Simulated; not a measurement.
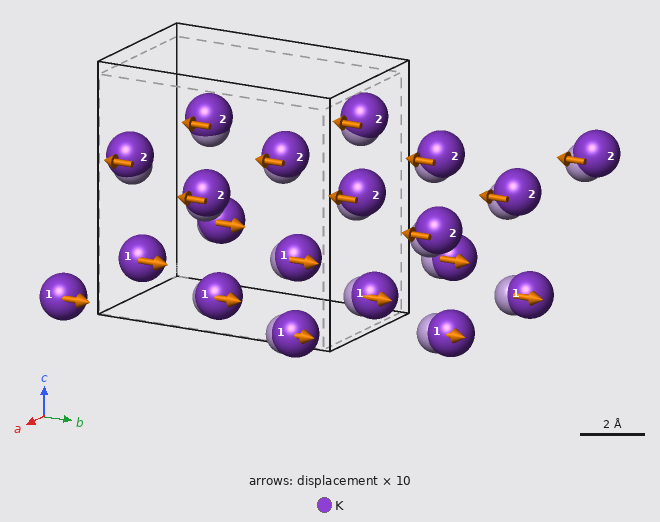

A symmetric starting cell of K, drawn pale, and a changed version of it, drawn solid. The orange arrows show how the atoms are displaced (without the part that the change of the cell carries along), magnified 10 times. Besides, the cell is strained by +5.6 % along c, +3.5 % along b, +1.7 % along a (volume +11.1 %). A ball-and-stick model of the conventional cell (2 times the calculation's cell), repeated 2 × 2 × 1 with one cell outlined, seen from a free direction. Lengths and directions refer to the drawn axes.

Computed with DFT PBEsol, scalar-relativistic, plane waves, PAW. Settings: plane-wave cutoff 420 eV; k-point mesh 10 × 10 × 6; occupations gaussian; smearing width 0.1 eV; no spin polarisation.

### Describe the displacements and the computed response.

Atoms are displaced by 0.10 Å relative to the cell: K2 0.10 Å along −b. No relaxation follows. The starting cell wasn't computed here and needn't be at equilibrium, so the pressure needn't be due to the change alone. The pressure is −0.5 GPa (not all of it need come from the change, since the unchanged cell can be under pressure at this level too). The principal stresses (compression positive) are −0.6 GPa along c and −0.4 GPa across it. The largest forces, 0.01 eV/Å, act on K1 and K2. The space group stays Cmcm (No. 63).

The PBEsol single point behind this (2 atoms in its input) took 5.5 s of wall time on one thread (processor not recorded). Command: `dft run input.yaml --threads 1 --pin off --max-ram 1331MiB --backend cpu --events-out ev --progress --plain --runs-dir out`. The program was a development build.
